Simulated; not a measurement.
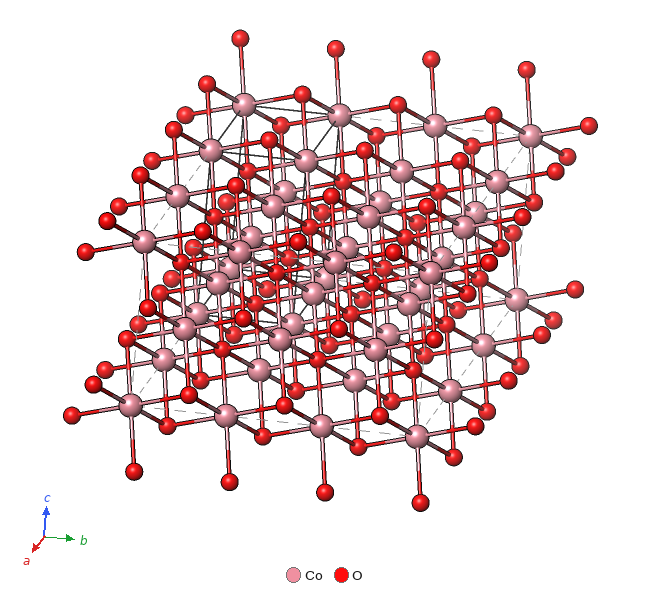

The image is a ball-and-stick drawing of a crystal, viewed from a general direction. Solid lines give the unit cell, repeated here 3×3×1 times. A few atoms beyond the faces are included.

Characterise what is shown.

Chemical formula CoO. Symmetry: P1 (translations only). It is a distorted form of a face-centred cubic structure, space group Fm-3m (No. 225) within 0.60 Å: rock salt (NaCl type). One cell contains 2 Co, 2 O, 4 atoms in all. The neighbours of Co are six O in an octahedral arrangement. The coordination shell of O holds six Co in a distorted octahedral arrangement. The bonds build a three-dimensional framework.

Starting structure: a structure listed in the Materials Project. The cell was then strained or its atoms displaced on purpose. It was set up as input for a calculation with the program.

Cost: the PBEsol single point behind this (4 atoms in its input) was stopped at its time limit after 3 min of wall time on 2 threads of Arm Neoverse V2, with a peak memory of 3.5 GiB. The host was shared with other jobs. The program was a development build.
